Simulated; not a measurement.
Si3N4: single-point calculation

The run: single-point calculation of Si3N4 (I-43d, 14 atoms in the cell). Method and program: DFT, PBE, plane waves, PAW.

The structure derives from an entry of the Crystallography Open Database. The run did not end well. Figures and captions count atoms from 1; the log counts them from 0 in places.

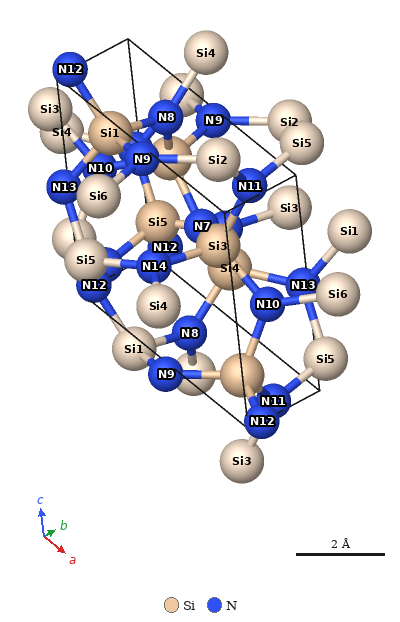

Figure 1. The input geometry (ball-and-stick view of the cell of the calculation, seen slightly off an axis; neighbours outside the cell are drawn fainter; atoms are numbered from 1 in the order of the input).

**What the run reported**

- outcome: stopped at the time limit
- space group (tolerance 0.01 Å): I-43d (220)
- hardware: 1 thread of Arm Neoverse V1, 24 GiB of memory available, shared host
- wall time: 2.8 min
- peak memory: 1.2 GiB

Settings noted for this run: magnetization = {"spin_polarized": true}. The run was cut off by its time limit, so the output is incomplete.

**Input file**
```yaml
crystal:
  lattice:
    - [-3.23735, 3.23735, 3.23735]
    - [3.23735, -3.23735, 3.23735]
    - [3.23735, 3.23735, -3.23735]
  atoms:
    - { symbol: Si, position: [0.25, 0.125, 0.875], spin: 3.0 }
    - { symbol: Si, position: [0.875, 0.25, 0.125], spin: 3.0 }
    - { symbol: Si, position: [0.75, 0.375, 0.625], spin: 2.0 }
    - { symbol: Si, position: [0.625, 0.75, 0.375], spin: 2.0 }
    - { symbol: Si, position: [0.125, 0.875, 0.25], spin: 1.0 }
    - { symbol: Si, position: [0.375, 0.625, 0.75], spin: 1.0 }
    - { symbol: "N", position: [0.5628, 0.5628, 0.5628], spin: 2.0 }
    - { symbol: "N", position: [0.4372, 0.5, 0.0], spin: 3.0 }
    - { symbol: "N", position: [0.5, 0.0, 0.9372], spin: 3.0 }
    - { symbol: "N", position: [0.0, 0.4372, 0.5], spin: 1.0 }
    - { symbol: "N", position: [0.9372, 0.5, 0.0], spin: 1.0 }
    - { symbol: "N", position: [0.0628, 0.0628, 0.0628], spin: 1.0 }
    - { symbol: "N", position: [0.0, 0.9372, 0.5], spin: 2.0 }
    - { symbol: "N", position: [0.5, 0.0, 0.4372], spin: 3.0 }
kpoints:
  mp_grid: { grid: [6, 6, 6] }
scf:
  occupations: { method: fermi_dirac, width: 0.02 }
hamiltonian:
  xc: pbe
  pseudopotentials: { kind: paw }
output:
  forces: true
  stress: true
  populations: true
  efg:
    quadrupole_moments_barn: { "N": 0.02044 }
    contact_densities: true
magnetization:
  spin_polarized: true
```

Run as:
```bash
dft run input.yaml --threads 1 --pin off --max-ram 2560MiB --backend cpu --events-out ev --progress --plain --runs-dir out
```

**Output**
```
Engine: dft, aarch64-unknown-linux-gnu
Pseudopotentials: kind: paw
Pseudopotential: Si, paw, valence charge 4, recommended cutoff 420 eV (normal), Si.paw
Pseudopotential: N, paw, valence charge 5, recommended cutoff 420 eV (normal), N.paw
Functional definition: PBE
  parameter kappa = 0.804
  parameter beta = 0.06672455060314922
  exchange = pbe_x(kappa = kappa, mu = beta*pi^2/3)
  correlation = pbe_c(beta = beta)
Crystal: 14 atoms, lattice volume = 135.715 Å³
Basis set: ecut = 420 eV, 2659 PW (Γ), exchange–correlation on 80×80×80 points (8 copies of the dense FFT grid, shifted against one another)
Bands: 60, of which v1, the nominal top of the filled ones, is band 32 counted from 1 (31 counted from 0)
Symmetry: 1 space group operations
Space group: P1 (ITA 1), of the structure as read, at distance tolerance 5.1e-5 Å
Magnetic group: BNS 1.1 (UNI 1), of the structure as read, at distance tolerance 5.1e-5 Å
k-points: 112 of 216 (time reversal used)
Non-local potential: Si, projectors of the file, l = 0: 2, l = 1: 2, l = 2: 2
Non-local potential: N, projectors of the file, l = 0: 2, l = 1: 2, l = 2: 1
PAW form: soft (Blöchl's): semilocal exchange-correlation on the pseudo side does not see the compensation charge
PAW one-centre angular grid: Si, 110 points (default); XC on 64 Gauss nodes
PAW one-centre angular grid: N, 110 points (default); XC on 64 Gauss nodes
Initial density: superposition of atomic densities (chi_scale 0.1, normalization cell, long waves kept (reshape's long-wave potential 0.00 eV rms))
Starting moments: Σ|m| = 28 μB on 14 of 14 sites
Initial wavefunctions: pseudopotential atomic-orbital guess
Functional: x = pbe(κ = 0.804, μ = 0.2195149727645171), c = pbe(β = 0.06672455060314922)
SCF iter   1: F=—  HF=-6888.075707 eV  |F-HF|=—  |Δ(HF+E_count)|=         —  Δρ=2.08e-1 (↑1.23e-1 ↓2.08e-1)  dr2=3.52e1  dr2_m=2.88e1  M=0.000 μB ∫|m|=1.764 μB  β_m=0.30  ethr=3.10e-3  ⟨swp⟩=6.8  Hψ=63316  notcnv=0  defer=174
preconditioner: auto → Resta (q_TF=auto, 2.407 Å⁻¹)  ε∞=3.2  [insulator: Δε(μ)=1.786 eV  Ē_g=17.373 eV  σ=0.020 eV  W_gap=1.00  n_scr=42 (ndim 8)  ℏωp=25.5 eV  f_vac=0.000  D(μ)=0.00/eV (n_scr^D=0)  ε∞_Penn≈3.2]
spin=Collinear: Resta preconditioning applied to the charge; magnetization (m = ρ↑ − ρ↓) channel mixes plain (no charge-response kernel on spin).
SCF iter   2: F=—  HF=-6891.729880 eV  |F-HF|=—  |Δ(HF+E_count)|=    3.65e0  Δρ=1.32e-1 (↑9.43e-2 ↓1.32e-1)  dr2=8.59e0  dr2_m=1.44e1  M=0.000 μB ∫|m|=1.319 μB  β_m=0.30  ethr=3.10e-3  ⟨swp⟩=3.0  Hψ=29797  notcnv=0  defer=2520
SCF iter   3: F=—  HF=-6895.127622 eV  |F-HF|=—  |Δ(HF+E_count)|=    3.40e0  Δρ=8.07e-2 (↑8.07e-2 ↓7.69e-2)  dr2=8.27e-1  dr2_m=7.31e0  M=0.000 μB ∫|m|=1.023 μB  β_m=0.30  ethr=3.10e-3  ⟨swp⟩=3.2  Hψ=24263  notcnv=0  defer=2520
SCF iter   4: F=—  HF=-6897.791884 eV  |F-HF|=—  |Δ(HF+E_count)|=    2.66e0  Δρ=5.42e-2 (↑5.42e-2 ↓5.40e-2)  dr2=2.55e-2  dr2_m=3.63e0  M=0.000 μB ∫|m|=0.787 μB  β_m=0.30  ethr=1.29e-3  ⟨swp⟩=2.1  Hψ=19272  notcnv=0  defer=2510
SCF iter   5: F=—  HF=-6899.100312 eV  |F-HF|=—  |Δ(HF+E_count)|=    1.31e0  Δρ=3.87e-2 (↑3.85e-2 ↓3.87e-2)  dr2=4.72e-3  dr2_m=1.85e0  M=0.000 μB ∫|m|=0.613 μB  β_m=0.30  ethr=3.99e-5  ⟨swp⟩=3.0  Hψ=24458  notcnv=0  defer=2510
SCF iter   6: F=—  HF=-6899.749831 eV  |F-HF|=—  |Δ(HF+E_count)|=   6.50e-1  Δρ=2.77e-2 (↑2.76e-2 ↓2.77e-2)  dr2=6.94e-4  dr2_m=9.51e-1  M=0.000 μB ∫|m|=0.480 μB  β_m=0.30  ethr=7.38e-6  ⟨swp⟩=2.9  Hψ=22398  notcnv=0  defer=2510
SCF iter   7: F=—  HF=-6900.075144 eV  |F-HF|=—  |Δ(HF+E_count)|=   3.25e-1  Δρ=1.99e-2 (↑1.98e-2 ↓1.99e-2)  dr2=6.25e-5  dr2_m=4.92e-1  M=0.000 μB ∫|m|=0.376 μB  β_m=0.30  ethr=1.08e-6  ⟨swp⟩=3.7  Hψ=27354  notcnv=0  defer=2510
```

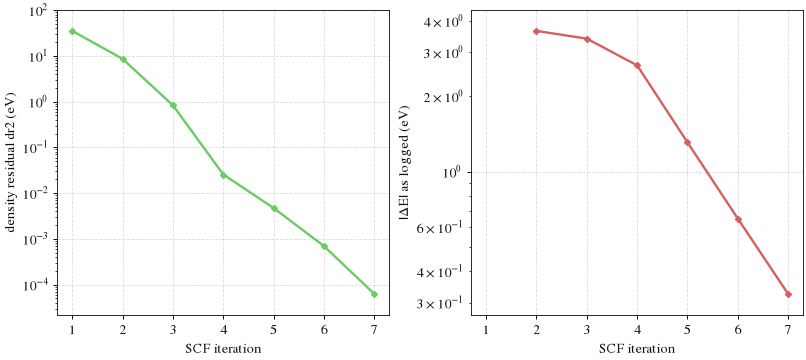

Figure 2. Convergence of the self-consistent field: density residual dr2 and size of the energy change against the SCF iteration. The run ended after 7 iterations.

```
Mixer restart at iter 7: flushing history
spin-set hold released at iteration 7 (site moments contracting): the magnetisation degrees of freedom join the quasi-Newton model from the next iteration; the mixer history was flushed
```
